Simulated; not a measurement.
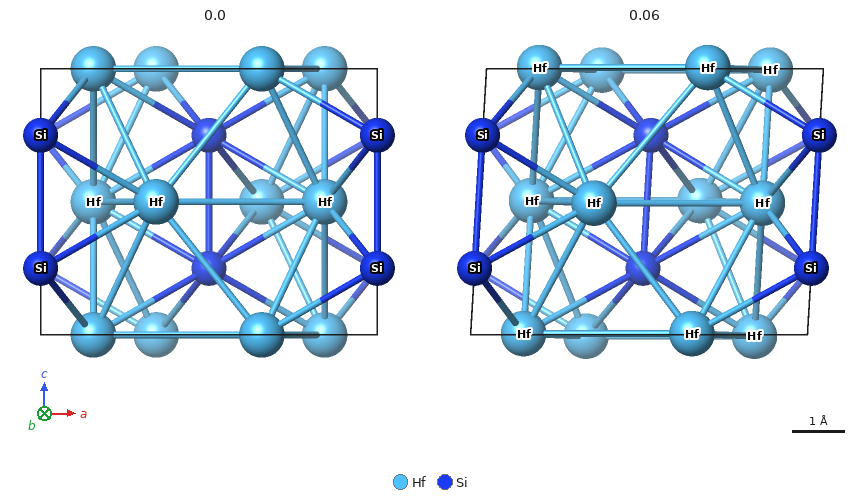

Solid Hf$_{2}$Si (set up in I4/mcm), under shear of c along a (cell held, atoms relaxed), with energies (extrapolated to zero smearing) counted from the relaxed crystal, which is the row at zero. The picture shows the first and the last member. The picture is a ball-and-stick view of the cell of the calculation, seen along the b axis.

Computed with an electronic-structure code: DFT PBEsol, scalar-relativistic, plane waves, PAW. (plane-wave cutoff 420 eV; k-point mesh 6 × 6 × 8; occupations gaussian; smearing width 0.1 eV; no spin polarisation; atoms relaxed in a fixed cell; force threshold 0.008 eV/Å)

```json
{"strain": "0.0", "energy (meV/atom)": "0.00", "a (Å)": "6.511", "c (Å)": "5.143"}
{"strain": "0.01", "energy (meV/atom)": "0.71", "a (Å)": "6.511", "c (Å)": "5.143"}
{"strain": "0.02", "energy (meV/atom)": "2.86", "a (Å)": "6.511", "c (Å)": "5.144"}
{"strain": "0.03", "energy (meV/atom)": "6.42", "a (Å)": "6.511", "c (Å)": "5.146"}
{"strain": "0.04", "energy (meV/atom)": "?", "a (Å)": "?", "c (Å)": "?"}
{"strain": "0.06", "energy (meV/atom)": "25.59", "a (Å)": "6.511", "c (Å)": "5.152"}
```

Fill in the missing row.

Answer. A parabola through three neighbouring rows (0.02, 0.03, 0.06) gives, with Lagrange weights, (−0.5000)(2.86) + (1.3333)(6.42) + (0.1667)(25.59) = 11.40 meV/atom. The calculation gives 11.41 meV/atom (a = 6.511 Å, c = 5.147 Å). The estimate is 0.01 meV/atom too low. From the first member to the last: Hf–Hf 3.283 → 3.423 Å, Hf–Hf 3.283 → 3.154 Å, Hf–Si 2.773 → 2.717 Å.

The whole series:

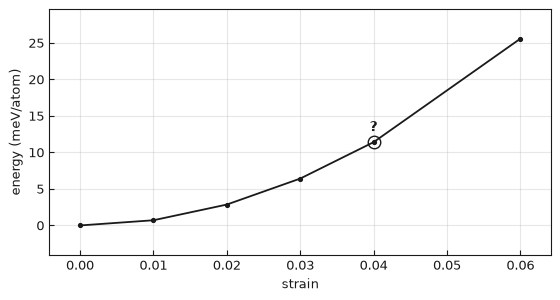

Whether another phase lies lower wasn't checked.

Wall-clock times with 12 atoms in the input, where recorded: PBEsol single point, 72 s on one thread of Arm Neoverse V2; PBEsol relaxation (5 runs), 3 to 3.2 min each on one thread of AMD EPYC 9R45 (Zen 5). Launch command: `dft run input.yaml --threads 1 --pin off --max-ram 2560MiB --backend cpu --events-out ev --progress --plain --runs-dir out`. The times give a sense of scale, and aren't a controlled comparison. The hosts were shared, and the program was a development build.
